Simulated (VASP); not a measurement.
CuPd (space group R-3m, No. 166). Coordinates: the geometry relaxed with VASP Kohn-Sham DFT of a periodic cell, MS2, VASP PAW PBE potentials, recommended (VASP).

```
Pd Cu
1.0
     2.67781    0.00000    0.00000
    -1.33890    2.31905    0.00000
     0.00000    0.00000   12.60635
Pd Cu
3 3
Cartesian
  0.0000 1.5460 2.1011
  0.0000 0.0000 6.3032
  1.3389 0.7730 10.5053
  0.0000 0.0000 0.0000
  1.3389 0.7730 4.2021
  0.0000 1.5460 8.4042
```

Describe the stacking along c, with columns A (0, 0), B (1/3, 2/3), C (2/3, 1/3) of the hexagonal mesh.

Cu(A) – Pd(B) – Cu(C) – Pd(A) – Cu(B) – Pd(C) (six layers in 12.61 Å).

As equal spheres, ABCABC: cubic close packing.

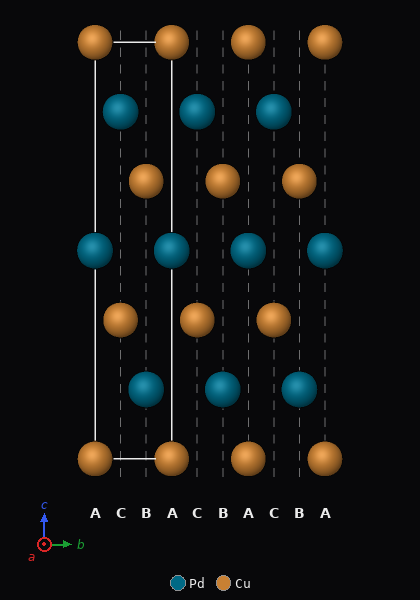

The picture looks along a close-packed row of the hexagonal mesh; c points upwards. The dashed lines mark the three columns A (0, 0), B (1/3, 2/3) and C (2/3, 1/3). The sequence starts with the first layer at or above the cell's origin.

The MS2 cell relaxation behind this (2 atoms in its input) took 49 min (wall time) on one MPI rank of Intel Xeon 6975P-C (Granite Rapids). The command was `mpirun -np 1 vasp_std > vasp.out`. The host was shared with other jobs, which can slow a run.
